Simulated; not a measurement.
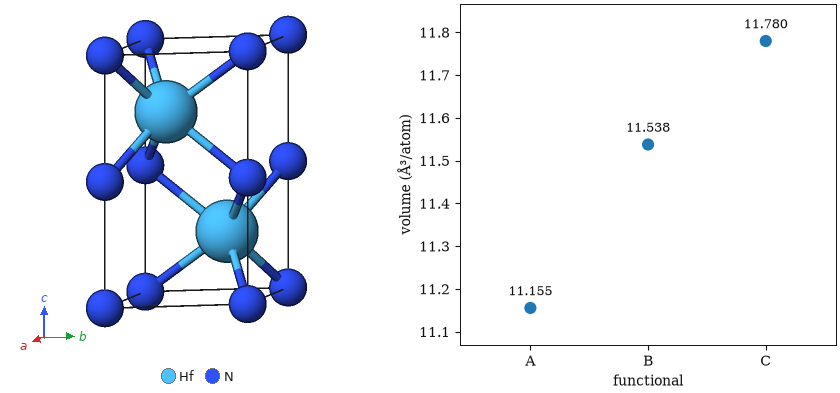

Plotted: volume by functional for HfN, space group P6_3/mmc (No. 194). The labels are replaced by letters. In alphabetical order the cases are: LDA; PBE; PBE+D3(BJ). The conventional cell is drawn beside the plot.

The cell holds 4 atoms.

Method: volume and cell lengths of one structure relaxed by several density functionals; plane waves with PAW datasets, Γ-centred k mesh. All runs: no spin polarisation.

| setting | value |
| --- | --- |
| occupations | Gaussian |
| smearing width | 0.1 eV |

The space group named is that of the starting cell.

Question: Which letter stands for which functional?

Answer: A: LDA (11.2 Å³/atom); B: PBE+D3(BJ) (11.5 Å³/atom); C: PBE (11.8 Å³/atom).

Cost: 3 of the runs behind this (inputs of 4 atoms) took 90 s to 2 min of wall time each, on one thread of Arm Neoverse V1 or Arm Neoverse V2. The hosts were shared, and the program was a development build.
